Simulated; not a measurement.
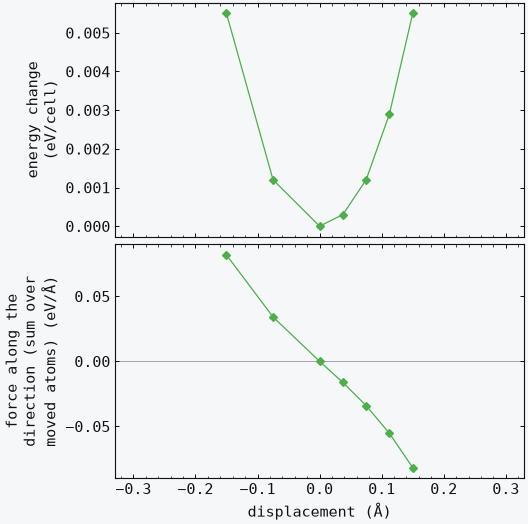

The plot gives the computed energy change and force along the direction (sum over moved atoms) against displacement for TaAgO₃, space group Pm-3m (No. 221).

The given structure:
```yaml
crystal:
  lattice:
    - [3.99937, 0.00000, 0.00000]
    - [0.00000, 3.99937, 0.00000]
    - [0.00000, 0.00000, 3.99937]
  atoms:
    - { symbol: Ta, position: [0.00000, 0.00000, 0.00000] }
    - { symbol: Ag, position: [0.50000, 0.50000, 0.50000] }
    - { symbol: O, position: [0.00000, 0.00000, 0.50000] }
    - { symbol: O, position: [0.00000, 0.50000, 0.00000] }
    - { symbol: O, position: [0.50000, 0.00000, 0.00000] }
```

Computed with an electronic-structure code: all atoms of one element of a crystal moved along a line, all else fixed, by plane-wave density functional theory with PAW datasets, free energies less that of the undisturbed cell; scalar-relativistic. Level: PBEsol, no spin polarisation.

| setting | value |
| --- | --- |
| wave cutoff | 420 eV |
| k mesh | 8×8×8 |
| occupations | Gaussian |
| smearing width | 0.05 eV |
| k shift | (0, 0, 0) (mesh steps) |
| start | as given |
| moved element | Ag |
| direction | (0.5774, 0.5774, 0.5774) (Cartesian unit vector) |

The points at displacement −0.225, −0.075, 0.15 and 0.3 follow from computed ones by symmetry.

The points at displacement −0.3000 Å, −0.2250 Å, 0.1875 Å, 0.2250 Å, 0.2625 Å and 0.3000 Å are left out of the plot. What values does the calculation give there?

| displacement (Å) | energy change (eV/cell) | force along the direction (sum over moved atoms) (eV/Å) |
| --- | --- | --- |
| −0.3000 | 0.0298 | 0.2699 |
| −0.2250 | 0.0142 | 0.1559 |
| 0.1875 | 0.0091 | −0.1147 |
| 0.2250 | 0.0142 | −0.1559 |
| 0.2625 | 0.0209 | −0.2070 |
| 0.3000 | 0.0298 | −0.2699 |

Keep in mind: reference crystal is not relaxed.

Timing: 9 of the runs behind this (PBEsol single point; inputs of 5 atoms) needed 1.9 to 5.7 s of wall time each (median 5.5 s), on one thread (processor not recorded). The program was a development build.
